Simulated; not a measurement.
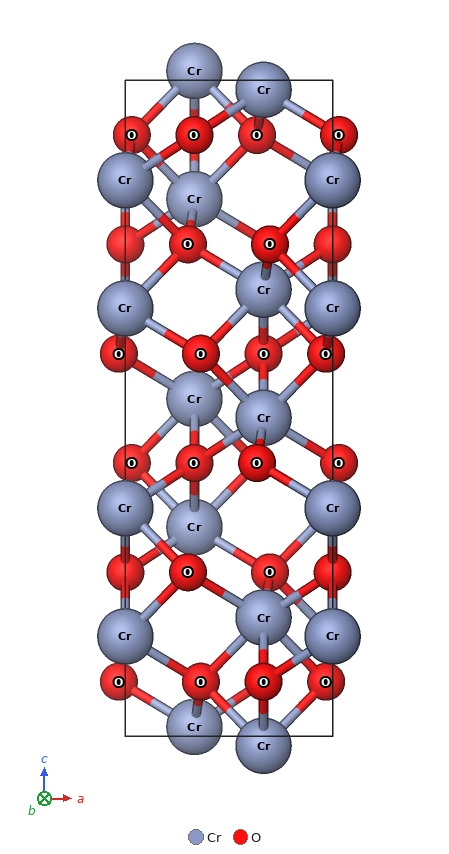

A ball-and-stick picture of a crystal structure, seen along the b axis. Lines trace the edges of the conventional unit cell.

Size of the cell: a = 4.923 Å, b = 4.923 Å, c = 13.495 Å, α = 90.00°, β = 90.00°, γ = 120.00°.

A stick is drawn for Cr–O up to 2.47 Å (cut-off distances).

The composition is Cr₂O₃.

Question: What lattice type does the structure have?

Answer: Rhombohedral (trigonal R) lattice; the crystal system is trigonal.

Question: How many neighbours does Cr have, and of what kind?

Answer: Each Cr has six O in a distorted octahedral arrangement at about 2.0 Å. Some metal-metal contacts may not be counted.

Question: Give the coordination environment of O.

Answer: Four Cr at about 2.0 Å.

Provenance: a structure as deposited in the Crystallography Open Database. Earlier steps of the study, as a rule a relaxation of our own, may have changed the cell and positions, so they can lie some per cent off the listed ones. It was run through an electronic-structure code as a DFT input.

At this level of theory the run's own cell isn't at rest (compressed, at 9 GPa and forces up to 0.6 eV/Å), so its distances can differ from those at equilibrium, the more so the softer the solid.

Time and hardware: the run behind this (10 atoms in its input) took 11 s on 2 threads of Arm Neoverse V2, with a peak memory of 0.41 GiB. Command: `dft run input.yaml --threads 2 --pin off --max-ram 5120MiB --backend cpu --events-out ev --progress --plain --runs-dir out`. The host was shared, so the time is rough. The program was a development build.
